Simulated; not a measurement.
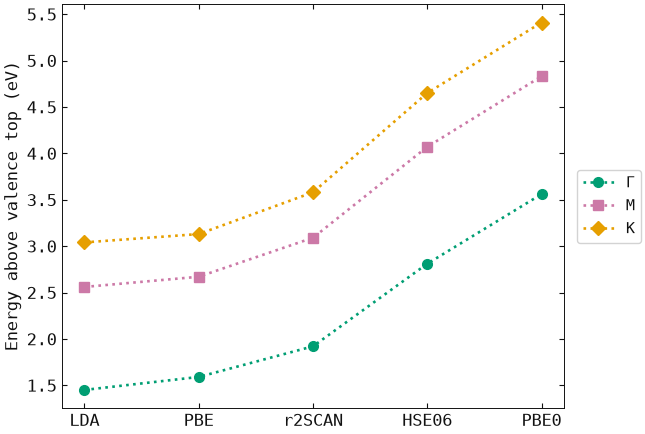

Lowest conduction level at each named k point, counted from the valence-band top at A, by several methods on one cell of La2O3, space group P6/mmm, 5 atoms in the cell, relaxed with r2SCAN; a = 6.355 Å, c = 3.279 Å (hexagonal axes). All runs are without spin-orbit coupling and carry no moments.

> Does HSE06 shift these levels rigidly from PBE?

The shifts are +1.22 eV at Γ, +1.40 eV at M and +1.52 eV at K, and at points that aren't plotted +1.73 eV (A), +1.51 eV (L) and +1.65 eV (H): over the named points that both runs hold, a spread of 0.51 eV on a mean of 1.51 eV, so one shift doesn't describe them.

> How do the methods rank at Γ?

From low to high: LDA 1.45, PBE 1.59, r2SCAN 1.92, HSE06 2.81, PBE0 3.56 eV.

> Do the methods agree on which of these conduction levels is lowest?

Yes: all put it at Γ.

| method | program | Γ (eV) | M (eV) | K (eV) |
| --- | --- | --- | --- | --- |
| LDA | unnamed code | 1.45 | 2.56 | 3.04 |
| PBE | unnamed code | 1.59 | 2.67 | 3.13 |
| r2SCAN | unnamed code | 1.92 | 3.09 | 3.58 |
| HSE06 | unnamed code | 2.81 | 4.07 | 4.65 |
| PBE0 | unnamed code | 3.56 | 4.83 | 5.41 |

Settings. LDA: built-in PAW set, 6×6×8 k mesh, 420 eV cutoff, fixed occupations. PBE: built-in PAW set, 6×6×8 k mesh, 420 eV cutoff, Fermi-Dirac smearing of 0.02 eV. r2SCAN: built-in PAW set, 6×6×8 k mesh, 500 eV cutoff, fixed occupations. HSE06: built-in PAW set, 6×6×4 k mesh, 420 eV cutoff, fixed occupations. PBE0: built-in PAW set, 6×6×4 k mesh, 420 eV cutoff, fixed occupations.

Spin-orbit coupling is left out, which matters for La. The usual form of La2O3 is the A type (P-3m1). LDA, r2SCAN, HSE06 and PBE0: the PAW data sets were made with another functional. LDA, PBE and r2SCAN: semilocal functionals put the empty 4f levels of La too low. LDA, GGA and most meta-GGA functionals understate gaps. HSE06 and PBE0: the k mesh is coarse, so the values aren't converged, least of all with exact exchange.

Wall-clock times with 5 atoms in the input: LDA single point, 10 s on one thread; PBE band structure, 15 s on one thread; r2SCAN single point, 25 s on one thread; HSE06 single point, 2.2 min on one NVIDIA H100 GPU, with one thread; PBE0 single point, 2.4 min on one NVIDIA H100 GPU, with one thread. They ran on one thread of AMD EPYC 7R13 (Zen 3), plus one NVIDIA H100 GPU for 2 of the runs. Each time covers all that its run computed. The hosts were shared with other jobs. The program was a development build.
